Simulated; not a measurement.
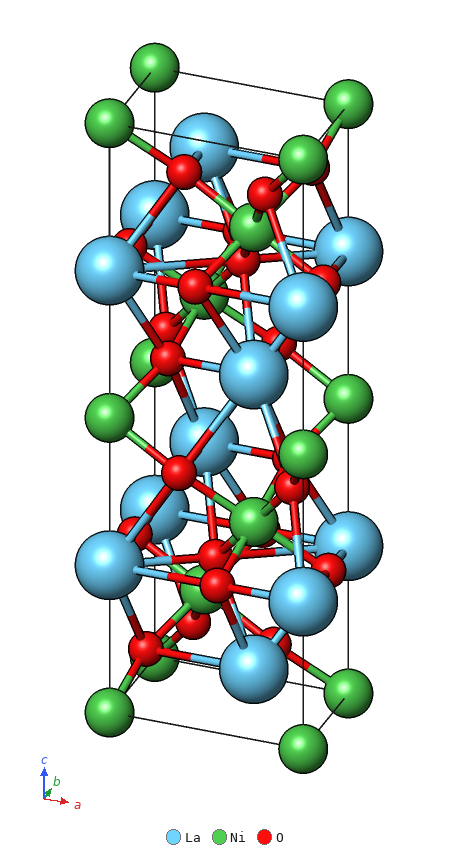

View slightly off an axis, drawn as a ball-and-stick model. The parallelepiped is the conventional unit cell.

LaNiO3, space group R-3c (No. 167), a = 5.504 Å, b = 5.504 Å, c = 13.109 Å, α = 90.00°, β = 90.00°, γ = 120.00°. The cell started as a structure as deposited in the Crystallography Open Database. Earlier steps of the study may have refined or changed the cell and positions. A calculation with the program used it as input.

This one geometry was computed with an electronic-structure code (DFT, plane waves, PAW) at four levels of theory: PBEsol, r2SCAN, PBE with spin-orbit coupling and LDA.

Which level gives the highest pressure at this volume, and what does that say about its equilibrium volume?

Answer. Highest: PBE with spin-orbit coupling (0.0 GPa), which points to the largest equilibrium volume. Lowest, with the smallest volume: LDA (-13.5 GPa). Levels within 0.5 GPa of each other can't be told apart.

How does the band gap change with the level of theory?

Answer. All levels give a metal.

Collect the results in a table.

Answer.
| level | cutoff (eV) | k-mesh of the run's cell | gap (eV) | pressure (GPa) | absolute moment (μB/atom) |
| --- | --- | --- | --- | --- | --- |
| PBEsol | 420 | 6×6×6 | metal | -7.8 | 0.09 |
| r2SCAN | 500 | 6×6×6 | metal | -2.9 | 0.24 |
| PBE with spin-orbit coupling | 420 | 6×6×6 | metal | 0.0 | 0.09 |
| LDA | 420 | 6×6×6 | metal | -13.5 | 0.07 |

Gaps are taken on the k-mesh or band path of each run.

Wall times with 10 atoms in the input: PBEsol single point, 10 s; LDA single point, 13 s; r2SCAN single point, 35 s; PBE single point with spin-orbit coupling, 2.1 min. They ran on 4 threads of Arm Neoverse V2. Launch command: `dft run input.yaml --threads 4 --pin off --max-ram 8192MiB --backend cpu --events-out ev --progress --plain --runs-dir out`. This isn't a like-for-like benchmark. The hosts were shared, so the times are rough. The program was a development build.
